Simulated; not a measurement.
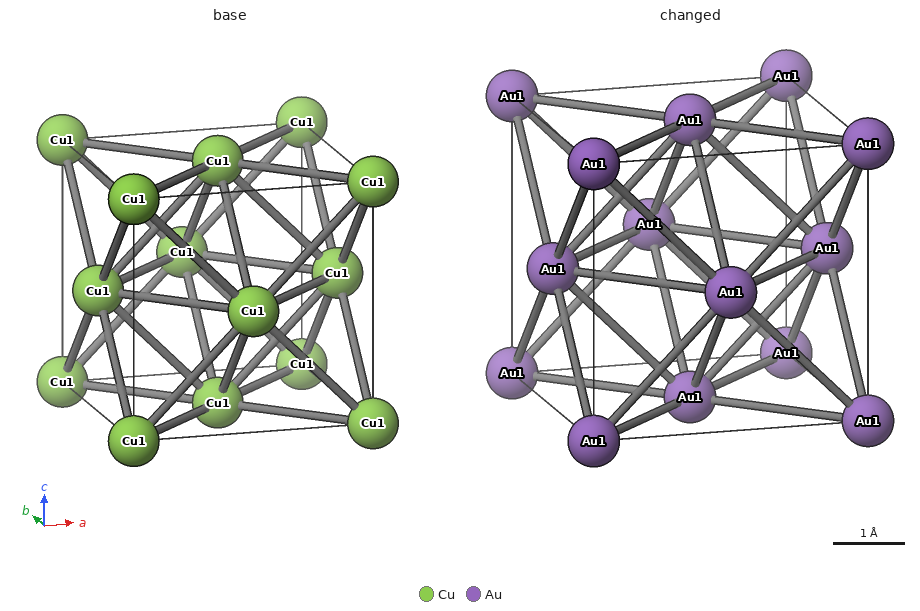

Left: crystalline Cu (set up in Fm-3m). Right: the same structure after one change, at the same scale. A ball-and-stick model of the conventional cell (4 times the calculation's cell), seen slightly off an axis. Lengths and directions refer to the drawn axes.

Method: DFT PBEsol, scalar-relativistic, plane waves, PAW. Set-up: plane-wave cutoff 420 eV; occupations gaussian; smearing width 0.1 eV; no spin polarisation. The k-mesh is chosen for each cell (20×20×20, 18×18×18).

**Which change leads from the left to the right?**

Every copper atom is replaced by gold, which gives Au. Cell and atoms are relaxed again (to zero pressure within 0.1 GPa, forces under 0.01 eV/Å).

**How do the computed properties respond?**

The volume per atom goes from 11.31 to 17.03 Å³. The drawn cell changes as follows: a = b = c 3.563 → 4.084 Å (+14.6 %); the volume changes by +50.5 %. The space group stays Fm-3m (No. 225).

Cost: of two of the runs behind this (PBEsol cell relaxation), the shorter took 8.6 s of wall time and the longer 15 s, on one thread of Arm Neoverse V2 or Intel Xeon Platinum 8259CL (Skylake/Cascade Lake). The hosts were shared, so the times are rough. The program was a development build.
